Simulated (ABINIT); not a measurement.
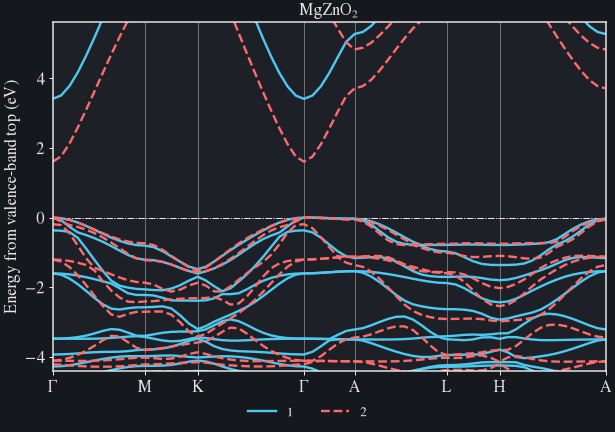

Band structures of MgZnO2, space group P3m1, 4 atoms in the cell (a = 3.306 Å, c = 5.209 Å (hexagonal axes)), by two methods on the same cell. Each is counted from its own valence-band top.

Question: Which curve is which? The methods: PBEsol, TB-mBJ.

Answer: 1 is TB-mBJ; 2 is PBEsol. TB-mBJ gives a gap of 3.41 eV along the path and PBEsol gives a gap of 1.61 eV along the path.

Settings. TB-mBJ: JTH PAW LDA v2.0, no spin polarisation, no spin-orbit coupling, 6×6×4 k mesh, 762 eV cutoff, Fermi-Dirac smearing of 0.05 eV (ABINIT). PBEsol: JTH PAW PBE v2.0, no spin polarisation, no spin-orbit coupling, 9×9×5 k mesh, 626 eV cutoff, Fermi-Dirac smearing of 0.05 eV (ABINIT).

Bands are joined in order of energy. The PAW data sets were made with another functional. The cell comes from a database of computed structures, and whether it is the stable form of this composition wasn't checked. LDA, GGA and most meta-GGA functionals understate gaps. TB-mBJ: the constant c of TB-mBJ comes from the pseudo density here, which moves gaps by up to 0.3 eV between sets of potentials.

Wall time of the runs with 4 atoms in the input: PBEsol band structure, 5.4 min on one thread of Arm Neoverse V1; TB-mBJ band structure, 12 min on one thread of Intel Xeon 6975P-C (Granite Rapids). Launch command: `abinit run.abi > log 2>&1`. Each time covers all that its run computed. The hosts were shared, so the times are rough.
